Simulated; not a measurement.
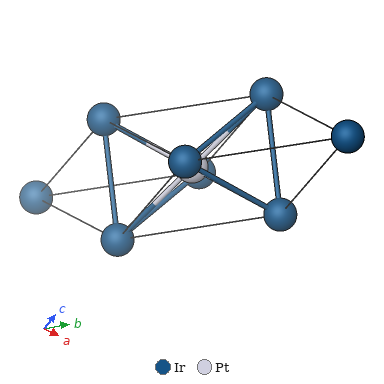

System: IrPt, space group R-3m (No. 166). The picture shows the cell.

Structure:
```xyz
2
Lattice="1.3755 0.7942 4.4338 -1.3755 0.7942 4.4338 0.0000 -1.5883 4.4338" Properties=species:S:1:pos:R:3 pbc="T T T"
Ir    0.0000    0.0000    0.0000
Pt    0.0000    0.0000    6.6506
```

Computed with an electronic-structure code: plane-wave density functional theory, PAW datasets, Methfessel-Paxton smearing 0.2 eV: electron-phonon coupling from a displaced supercell and closed forms of the transition temperature against the Coulomb pseudopotential; spin fluctuations left out. Level: PBEsol, no spin polarisation.

PAW set soft_2; wave cutoff 420 eV; k mesh 14×14×14; supercell (2, 2, 2); fine mesh 28×28×28.

Describe the result: the Tc by McMillan and Tc by Allen–Dynes against Coulomb pseudopotential μ*. The Coulomb pseudopotential μ* takes the values 0.08, 0.10, 0.12, 0.13, 0.14, 0.16, 0.20.

The Tc by McMillan falls from 2.71 K at Coulomb pseudopotential μ* 0.08 to 0.21 K at 0.20. The Tc by Allen–Dynes falls from 2.77 K at Coulomb pseudopotential μ* 0.08 to 0.22 K at 0.20. The electron-phonon coupling λ is 0.505. The logarithmic mean phonon energy is 14 meV. The density of states at the Fermi level, per spin, is 1.25 1/eV/cell.

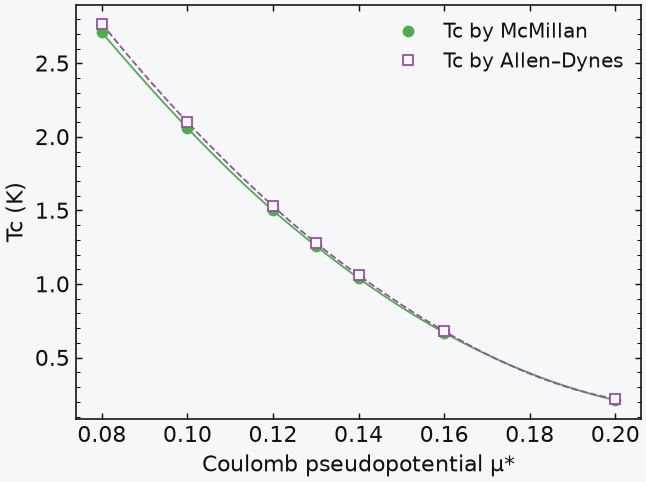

Note: no spin-orbit coupling, which matters for these elements; not converged in the fine mesh; small supercell, couplings not converged in it.

Timing: the PBEsol phonon run behind this took 20 min on 8 threads of Arm Neoverse V1, with a peak memory of 12 GiB. Command: `dft run input.yaml --threads 8 --pin off --max-ram 15360MiB --backend cpu --events-out ev --progress --plain --runs-dir out`. The host was shared with other jobs. The program was a development build.
